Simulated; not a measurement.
# Ga₂O₃: geometry relaxation (part 2 of 2)

Continued. System: Ga₂O₃ (C2/m, 10 atoms in the cell). Method: DFT PBE, scalar-relativistic, plane waves, PAW, no spin polarisation; cutoff 420 eV, 10×10×6 k-mesh, Gaussian smearing of 0.02 eV. The structure derives from a Materials Project entry. It belongs to a series of runs on one base structure; here: structure listed in a database for this formula (C2/m, No. 12).

Geometry of the input (Å; fractional positions):
```
6.2218  -1.5421  0.0000
6.2218  1.5421  0.0000
-1.3937  0.0000  5.7133
Ga 0.3417  0.3417  0.6857
Ga 0.6583  0.6583  0.3143
Ga 0.9099  0.9099  0.2050
Ga 0.0901  0.0901  0.7950
O  0.5041  0.5041  0.7435
O  0.4959  0.4959  0.2565
O  0.8263  0.8263  0.4357
O  0.1737  0.1737  0.5643
O  0.1635  0.1635  0.1093
O  0.8365  0.8365  0.8907
```

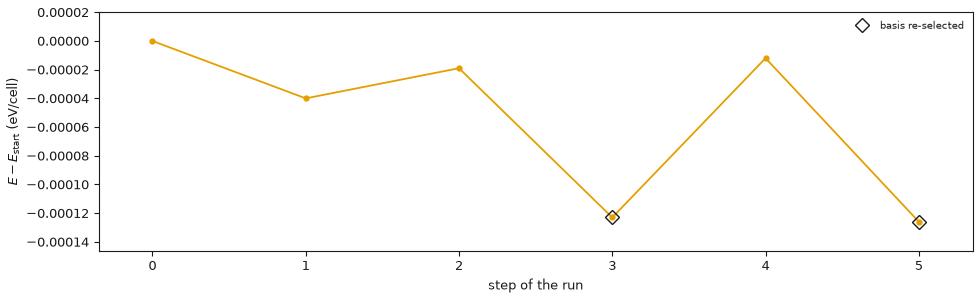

**Figure 1.** Progress of the relaxation, step by step (the first geometry is step 0 here and step 1 in the log). The energy falls by next to nothing (0.0 meV per cell of the calculation) in 3 geometry steps. The largest force component goes from 0.017 to 0.0075 eV/Å. Pressure: 0.01 GPa at the start and −0.01 GPa at the end. The atoms keep their places relative to the cell (all moves are under 0.005 Å). The space group stays C2/m (No. 12). The energy change given includes the shifts at the re-selections in mid-walk, which come without any move. A last SCF at the same geometry on a re-selected plane-wave basis shifts the energy by −0.1 meV per cell of the calculation. (Atoms are counted from 1 in the order of the input.)

```
basis re-selected at this cell: Δ(F+E_penalty+E_count) = -1.135e-4 eV, ΔP = +0.001 GPa vs the last step (what re-selecting the basis moved, of the pressure what is left beyond the Pulay correction that the steps carried, after the strain that the cell walked since its last selection, with what the two solves' SCF thresholds leave and, on support functions, any second-order correction that the steps lacked; it is no measure of the basis error at this ecutwfc). This SCF's stress stands 1.61e-2 GPa from its target on what of the cell is left free (relax.cell.stress_tol is 5.00e-2 GPa) and its largest allowed force component is 7.50e-3 eV/Å (relax.f_tol is 1.00e-2 eV/Å): within both
SCF converged after 4 iterations
Free energy (F): -18540.119119 eV
Harris-Foulkes:  -18540.119119 eV  (|F-HF|=2.18e-11)
Internal energy: -18540.119119 eV  (E = F + TS)
E sigma→0 (E₀):  -18540.119119 eV
Fermi energy:    8.560739 eV
--- Per-component energies (eV) ---
  E_band       = -146.657188
  E_kinetic    = 1514.152339
  E_local      = -9273.258991  (includes V_loc(G=0)·N_el)
  E_nonlocal   = 2020.200499
  E_hartree    = 4151.661629
  E_xc         = -710.587841
  E_vxc        = -787.652748  (∫ρ·V_xc dr)
  E_paw        = -8942.044130  (= ΣΔE_a)
  E_vpaw       = -1923.435607  (= ΣTr[D̂ρ^β])
  E_aug_tail   = 0.014305  (compensation charges beyond the density's cutoff)
  E_ewald      = -7300.256929
  E_smearing   = -0.000000  (= −TS)
  E_closure    = 0.000000  (closes the sum)
  Σ components = -18540.119119   (vs F -18540.119119, Δ=0.00e0)
--- Forces (eV/Å), atoms counted from 1 ---
  atom   1  Ga     0.00684802    -0.00000000     0.00554296
  atom   2  Ga    -0.00684802     0.00000000    -0.00554296
  atom   3  Ga     0.00750245    -0.00000000    -0.00304774
  atom   4  Ga    -0.00750245     0.00000000     0.00304774
  atom   5  O     -0.00023535    -0.00000000    -0.00242308
  atom   6  O      0.00023535     0.00000000     0.00242308
  atom   7  O     -0.00317530    -0.00000000     0.00252528
  atom   8  O      0.00317530     0.00000000    -0.00252528
  atom   9  O      0.00682402    -0.00000000     0.00339187
  atom  10  O     -0.00682402     0.00000000    -0.00339187
  max |Σ_I F_I| component: 8.67e-19 eV/Å
--- Stress (GPa, compression-positive) ---
       -0.003225       0.000000       0.000064
        0.000000      -0.016057       0.000000
        0.000064       0.000000       0.001477
  P = ⅓ Tr σ = -0.0059 GPa (-0.059 kbar)
--- Band table (eV; the first three rows and the last of 172) ---
  k-point 0: bands = ["-11.0524", "-10.0028", "-9.9752", "-9.8743", "-9.4300", "-9.4272", "-5.4267", "-5.3976", "-5.3930", "-5.3355", "-5.2470", "-5.2467", "-5.2309", "-5.2307", "-5.1715", "-5.0655", "-5.0527", "-5.0494", "-5.0325", "-5.0175", "-5.0114", "-4.9730", "-4.9630", "-4.8466", "-4.7191", "-4.6489", "0.7418", "1.7776", "2.8623", "3.5571", "4.1785", "4.9738", "5.1052", "5.4174", "5.6371", "5.6964", "5.9645", "6.0073", "6.5807", "6.8572", "6.8971", "7.0901", "7.2700", "7.5357", "9.5653", "12.9303", "13.8470", "14.0228", "15.1109", "15.9671", "16.5525", "16.7702", "18.5449", "19.5764"]
  k-point 1: bands = ["-11.0059", "-10.0920", "-9.9842", "-9.8273", "-9.4717", "-9.3969", "-5.4197", "-5.3986", "-5.3937", "-5.3348", "-5.2857", "-5.2407", "-5.2395", "-5.2222", "-5.1697", "-5.0679", "-5.0611", "-5.0571", "-5.0442", "-5.0238", "-5.0105", "-4.9620", "-4.9619", "-4.8282", "-4.7770", "-4.5543", "0.8579", "1.9169", "2.7293", "3.5765", "4.2294", "4.9745", "5.2082", "5.3657", "5.5824", "5.6323", "5.8764", "5.9678", "6.4570", "6.9049", "6.9161", "6.9194", "7.2357", "7.3174", "10.0634", "13.0576", "13.6950", "14.1184", "14.9558", "16.0956", "16.3430", "16.9595", "18.7853", "19.6038"]
  k-point 2: bands = ["-10.8850", "-10.2710", "-9.9959", "-9.7594", "-9.5042", "-9.3946", "-5.4027", "-5.4000", "-5.3954", "-5.3406", "-5.3300", "-5.2773", "-5.2266", "-5.2024", "-5.1702", "-5.0788", "-5.0752", "-5.0717", "-5.0585", "-5.0267", "-5.0089", "-4.9605", "-4.9416", "-4.8300", "-4.7956", "-4.4482", "1.1909", "2.1167", "2.5331", "3.5275", "4.3778", "5.0009", "5.0355", "5.3981", "5.5044", "5.6297", "5.7172", "6.0094", "6.2167", "6.4341", "6.9187", "6.9936", "7.0416", "7.2766", "11.0155", "12.8598", "13.6692", "14.2671", "14.9668", "15.5407", "16.8580", "17.1091", "19.0126", "19.1869"]
  k-point 171: bands = ["-10.6727", "-10.3070", "-10.1488", "-9.8415", "-9.5572", "-9.3405", "-5.4110", "-5.4047", "-5.4037", "-5.3844", "-5.3321", "-5.3290", "-5.2268", "-5.2123", "-5.1870", "-5.1719", "-5.0880", "-5.0866", "-5.0667", "-5.0601", "-5.0065", "-4.9832", "-4.9584", "-4.9058", "-4.4291", "-4.2851", "2.0188", "2.2699", "2.4550", "2.9601", "4.0787", "4.5339", "4.7597", "4.9888", "5.2021", "5.4953", "5.7643", "6.3437", "6.6383", "6.8506", "6.9179", "6.9215", "6.9712", "7.5460", "12.3122", "12.5381", "13.3760", "13.6610", "14.3655", "15.0198", "17.0609", "17.4353", "18.9536", "19.3020"]
--- Relaxed structure (4 steps of the walk, 4 accepted, 2 SCFs on fresh bases) ---
  F+E_penalty+E_count = -18540.11911876 eV   max|allowed force component| = 7.502e-3 eV/Å   (the final SCF, on the basis selected at the relaxed cell)
  cell:  # Å, volume = 109.6687 Å³
    - [6.227991288154089, -1.5418084394467146, 0.0010514119730620746]
    - [6.227991288154089, 1.5418084394467146, 0.001051411973062075]
    - [-1.394139826658514, 1.013723224547335e-18, 5.710264668942447]
  atoms:
    - { symbol: Ga, position: [0.3414874775613903, 0.3414874775613903, 0.6858124944307833] }
    - { symbol: Ga, position: [0.6585125224386098, 0.6585125224386098, 0.3141875055692169] }
    - { symbol: Ga, position: [0.9100921114029761, 0.9100921114029761, 0.2053636742770211] }
    - { symbol: Ga, position: [0.08990788859702398, 0.08990788859702398, 0.794636325722979] }
    - { symbol: O, position: [0.5039788704496354, 0.5039788704496354, 0.7432515381910911] }
    - { symbol: O, position: [0.49602112955036465, 0.49602112955036465, 0.2567484618089088] }
    - { symbol: O, position: [0.8262757813337288, 0.8262757813337288, 0.4355854737078445] }
    - { symbol: O, position: [0.17372421866627116, 0.17372421866627116, 0.5644145262921556] }
    - { symbol: O, position: [0.16336936443521333, 0.16336936443521333, 0.10917920456815006] }
    - { symbol: O, position: [0.8366306355647868, 0.8366306355647868, 0.89082079543185] }
```

Trajectory as extended XYZ (Å, eV, eV/Å), 6 frames, from step=1 to step=6:
```
10
Lattice="6.2218 -1.5421 0.0000 6.2218 1.5421 0.0000 -1.3937 0.0000 5.7133" Properties=species:S:1:pos:R:3:forces:R:3 step=1 energy=-18540.11899 pressure_GPa=0.01
Ga    3.2957    0.0000    3.9178   -0.0171   0.0000   0.0009
Ga    7.7543    0.0000    1.7955    0.0171   0.0000  -0.0009
Ga   11.0364    0.0000    1.1713    0.0109   0.0000   0.0074
Ga    0.0135    0.0000    4.5420   -0.0109   0.0000  -0.0074
O     5.2364    0.0000    4.2477    0.0131   0.0000  -0.0006
O     5.8136    0.0000    1.4656   -0.0131   0.0000   0.0006
O     9.6751    0.0000    2.4890   -0.0007   0.0000   0.0040
O     1.3749    0.0000    3.2243    0.0007   0.0000  -0.0040
O     1.8828    0.0000    0.6245    0.0014   0.0000   0.0140
O     9.1672    0.0000    5.0888   -0.0014   0.0000  -0.0140
10
Lattice="6.2237 -1.5422 -0.0002 6.2237 1.5422 -0.0002 -1.3944 0.0000 5.7111" Properties=species:S:1:pos:R:3:forces:R:3 step=2 energy=-18540.11903 pressure_GPa=0.01
Ga    3.2959    0.0000    3.9161   -0.0125   0.0000   0.0037
Ga    7.7572    0.0000    1.7946    0.0125   0.0000  -0.0037
Ga   11.0407    0.0000    1.1711    0.0083   0.0000   0.0040
Ga    0.0124    0.0000    4.5396   -0.0083   0.0000  -0.0040
O     5.2373    0.0000    4.2449    0.0125   0.0000   0.0038
O     5.8158    0.0000    1.4657   -0.0125   0.0000  -0.0038
O     9.6782    0.0000    2.4877   -0.0044   0.0000   0.0023
O     1.3749    0.0000    3.2230    0.0044   0.0000  -0.0023
O     1.8832    0.0000    0.6242   -0.0008   0.0000   0.0074
O     9.1698    0.0000    5.0865    0.0008   0.0000  -0.0074
10
Lattice="6.2260 -1.5420 0.0008 6.2260 1.5420 0.0008 -1.3939 0.0000 5.7102" Properties=species:S:1:pos:R:3:forces:R:3 step=3 energy=-18540.11901 pressure_GPa=-0.00
Ga    3.2970    0.0000    3.9165   -0.0049   0.0000   0.0011
Ga    7.7611    0.0000    1.7954    0.0049   0.0000  -0.0011
Ga   11.0457    0.0000    1.1732    0.0028   0.0000   0.0024
Ga    0.0124    0.0000    4.5386   -0.0028   0.0000  -0.0024
O     5.2398    0.0000    4.2452    0.0041   0.0000   0.0029
O     5.8183    0.0000    1.4666   -0.0041   0.0000  -0.0029
O     9.6820    0.0000    2.4891   -0.0011   0.0000  -0.0003
O     1.3761    0.0000    3.2227    0.0011   0.0000   0.0003
O     1.8840    0.0000    0.6242   -0.0019   0.0000   0.0012
O     9.1741    0.0000    5.0876    0.0019   0.0000  -0.0012
10
Lattice="6.2260 -1.5420 0.0008 6.2260 1.5420 0.0008 -1.3939 0.0000 5.7102" Properties=species:S:1:pos:R:3:forces:R:3 step=4 energy=-18540.11912 pressure_GPa=-0.00
Ga    3.2970    0.0000    3.9165   -0.0051   0.0000   0.0012
Ga    7.7611    0.0000    1.7954    0.0051   0.0000  -0.0012
Ga   11.0457    0.0000    1.1732    0.0029   0.0000   0.0024
Ga    0.0124    0.0000    4.5386   -0.0029   0.0000  -0.0024
O     5.2398    0.0000    4.2452    0.0042   0.0000   0.0029
O     5.8183    0.0000    1.4666   -0.0042   0.0000  -0.0029
O     9.6820    0.0000    2.4891   -0.0011   0.0000  -0.0003
O     1.3761    0.0000    3.2227    0.0011   0.0000   0.0003
O     1.8840    0.0000    0.6242   -0.0019   0.0000   0.0012
O     9.1741    0.0000    5.0876    0.0019   0.0000  -0.0012
10
Lattice="6.2280 -1.5418 0.0011 6.2280 1.5418 0.0011 -1.3941 0.0000 5.7103" Properties=species:S:1:pos:R:3:forces:R:3 step=5 energy=-18540.11901 pressure_GPa=-0.01
Ga    3.2974    0.0000    3.9169    0.0068   0.0000   0.0055
Ga    7.7644    0.0000    1.7955   -0.0068   0.0000  -0.0055
Ga   11.0498    0.0000    1.1746    0.0075   0.0000  -0.0030
Ga    0.0121    0.0000    4.5378   -0.0075   0.0000   0.0030
O     5.2414    0.0000    4.2452   -0.0002   0.0000  -0.0024
O     5.8205    0.0000    1.4671    0.0002   0.0000   0.0024
O     9.6848    0.0000    2.4890   -0.0032   0.0000   0.0025
O     1.3770    0.0000    3.2233    0.0032   0.0000  -0.0025
O     1.8827    0.0000    0.6238    0.0068   0.0000   0.0034
O     9.1791    0.0000    5.0886   -0.0068   0.0000  -0.0034
10
Lattice="6.2280 -1.5418 0.0011 6.2280 1.5418 0.0011 -1.3941 0.0000 5.7103" Properties=species:S:1:pos:R:3:forces:R:3 step=6 energy=-18540.11912 pressure_GPa=-0.01
Ga    3.2974    0.0000    3.9169    0.0068   0.0000   0.0055
Ga    7.7644    0.0000    1.7955   -0.0068   0.0000  -0.0055
Ga   11.0498    0.0000    1.1746    0.0075   0.0000  -0.0030
Ga    0.0121    0.0000    4.5378   -0.0075   0.0000   0.0030
O     5.2414    0.0000    4.2452   -0.0002   0.0000  -0.0024
O     5.8205    0.0000    1.4671    0.0002   0.0000   0.0024
O     9.6848    0.0000    2.4890   -0.0032   0.0000   0.0025
O     1.3770    0.0000    3.2233    0.0032   0.0000  -0.0025
O     1.8827    0.0000    0.6238    0.0068   0.0000   0.0034
O     9.1791    0.0000    5.0886   -0.0068   0.0000  -0.0034
```

Results in brief:

- outcome: converged
- space group (tolerance 0.01 Å): C2/m (12)
- electrons treated: 88
- free energy: −18540.1191 eV
- Fermi energy: 8.561 eV
- gap on the k-point mesh: 2.01 eV
- pressure: −0.01 GPa
- final volume: 109.67 Å³
- largest force (length of the vector) at the end: 0.009 eV/Å
- final cell: a = 6.416 Å, b = 6.416 Å, c = 5.878 Å, α = 103.30°, β = 103.30°, γ = 27.81°
- hardware: 4 threads of Intel Xeon (Granite Rapids), 192 GiB of memory available, shared host
- wall time: 39 s (CPU time 2.5 min)
- peak memory: 1 GiB
